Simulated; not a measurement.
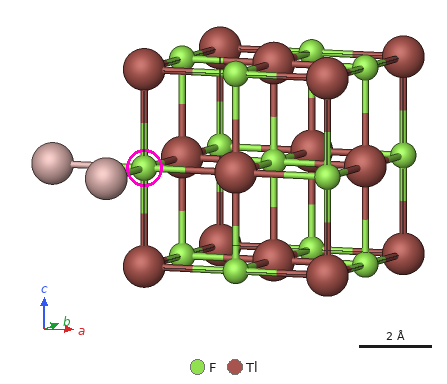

Shown here is a ball-and-stick view of the crystal, taken slightly off an axis. The drawn cell (a repeat of the simulation cell) is outlined; an atom on or near a face, edge or corner is repeated at each equivalent position. The neighbours of the ringed atom that lie outside the box are added in fainter colours.

Size of the cell: a = 5.545 Å, b = 5.548 Å, c = 5.549 Å, α = 90.00°, β = 90.00°, γ = 90.00°.

Work out the formula from the picture.

Answer. TlF. The cell holds 4 Tl, 4 F, counting shared atoms by their share.

Which atom does the ring mark, and what are its neighbours?

Answer. It is a fluorine atom, bonded to six Tl in an octahedral arrangement at about 2.8 Å.

Describe the connectivity.

Answer. The bonds build a three-dimensional framework.

The cell started as a structure as deposited in the Crystallography Open Database. The cell was then strained or its atoms displaced on purpose. It was relaxed at fixed volume with the program, DFT PBE+D3(BJ), scalar-relativistic, plane waves, PAW.

Run time: the PBE+D3(BJ) fixed-volume relaxation behind this (2 atoms in its input) took 5.2 s of wall time on one thread of Arm Neoverse V2, with a peak memory of 0.34 GiB. The host was shared, and the program was a development build.
